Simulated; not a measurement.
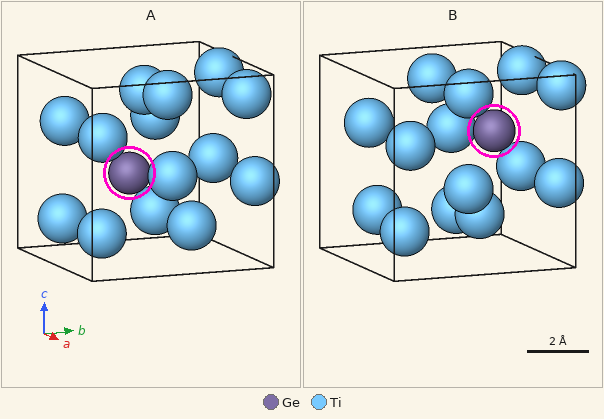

The two relaxed end points of a path for a defect cell of composition Ti$_{14}$Ge (15 atoms in the cell). A spheres-only model of the simulation cell (origin moved), seen slightly off an axis. The moving atom is ringed, with any periodic copies.

All numbers below come from DFT PBE, scalar-relativistic, plane waves, PAW.

The input:
```yaml
crystal:
  lattice:
    - [6.511011052, 0.0, 0.0]
    - [0.0, 6.511011052, 0.0]
    - [0.0, 0.0, 6.511011052]
  atoms:
    - { symbol: Ge, position: [0.0027149221, 0.0027149221, 0.0027149221] }
    - { symbol: Ti, position: [0.4405031541, 0.0596267122, 0.0596267122] }
    - { symbol: Ti, position: [0.0596267122, 0.4405031541, 0.0596267122] }
    - { symbol: Ti, position: [0.0596267122, 0.0596267122, 0.4405031541] }
    - { symbol: Ti, position: [0.4924025577, 0.4924025577, 0.0111864644] }
    - { symbol: Ti, position: [0.4924025577, 0.0111864644, 0.4924025577] }
    - { symbol: Ti, position: [0.7553033353, 0.2451963372, 0.2451963372] }
    - { symbol: Ti, position: [0.0111864644, 0.4924025577, 0.4924025577] }
    - { symbol: Ti, position: [0.2451963372, 0.7553033353, 0.2451963372] }
    - { symbol: Ti, position: [0.2451963372, 0.2451963372, 0.7553033353] }
    - { symbol: Ti, position: [0.4594327698, 0.4594327698, 0.4594327698] }
    - { symbol: Ti, position: [0.7491816001, 0.7491816001, 0.2475503274] }
    - { symbol: Ti, position: [0.7491816001, 0.2475503274, 0.7491816001] }
    - { symbol: Ti, position: [0.2475503274, 0.7491816001, 0.7491816001] }
    - { symbol: Ti, position: [0.7404946123, 0.7404946123, 0.7404946123] }
basis:
  ecutwfc: 420
  xc_grid: 2
kpoints:
  mp_grid: { grid: [4, 4, 4], shift: [0.5, 0.5, 0.5] }
hamiltonian:
  xc: pbe
scf:
  occupations: { method: gaussian, width: 0.1 }
output:
  forces: true
neb:
  images: 5
  f_tol: 0.05
  max_iterations: 70
  order_check: false
  final_atoms:
    - { symbol: Ge, position: [0.2472848548, 0.2472848548, 0.2472848548] }
    - { symbol: Ti, position: [0.4946966916, 0.0048036217, 0.0048036217] }
    - { symbol: Ti, position: [0.0048036217, 0.4946966916, 0.0048036217] }
    - { symbol: Ti, position: [0.0048036217, 0.0048036217, 0.4946966916] }
    - { symbol: Ti, position: [0.5008184304, 0.5008184304, 0.0024502582] }
    - { symbol: Ti, position: [0.5008184304, 0.0024502582, 0.5008184304] }
    - { symbol: Ti, position: [0.8094968549, 0.1903731871, 0.1903731871] }
    - { symbol: Ti, position: [0.0024502582, 0.5008184304, 0.5008184304] }
    - { symbol: Ti, position: [0.1903731871, 0.8094968549, 0.1903731871] }
    - { symbol: Ti, position: [0.1903731871, 0.1903731871, 0.8094968549] }
    - { symbol: Ti, position: [0.5095052335, 0.5095052335, 0.5095052335] }
    - { symbol: Ti, position: [0.7575973836, 0.7575973836, 0.2388137366] }
    - { symbol: Ti, position: [0.7575973836, 0.2388137366, 0.7575973836] }
    - { symbol: Ti, position: [0.2388137366, 0.7575973836, 0.7575973836] }
    - { symbol: Ti, position: [0.7905671249, 0.7905671249, 0.7905671249] }
```

Run as
```bash
dft run input.yaml --threads 4 --pin off --max-ram 10240MiB --backend cpu --events-out ev --progress --plain --runs-dir out
```

Predict the minimum-energy path and its barrier.

The barrier is about 1.51 eV in both directions, with image 3 at the top; the ends have the same energy. The Ge atom travels furthest, 2.76 Å from end to end, along [1 1 1], on a straight line. At the highest image its nearest neighbour (Ti) is 2.60 Å away, against 2.75 Å at the start, and the surrounding atoms stand up to 0.24 Å off the mean of their end positions. The band converged in 6 iterations, with a climbing image at the top.

Energies of the converged images:

| image | path (Å) | E (eV) |
| --- | --- | --- |
| 0 | 0.00 | 0.000 |
| 1 | 0.62 | 0.333 |
| 2 | 1.24 | 1.156 |
| 3 | 1.85 | 1.507 |
| 4 | 2.47 | 1.156 |
| 5 | 3.09 | 0.333 |
| 6 | 3.71 | 0.000 |

The geometry at the top of the path:

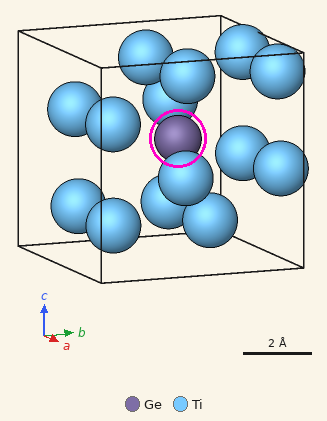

Limits of the set-up: the periodic images lie only 6.5 Å apart, so the values are limited by the cell's size.

The run took 19 min on 4 threads of Intel(R) Xeon(R) Platinum 8488C (Sapphire Rapids) (shared host), peak memory 4 GiB.
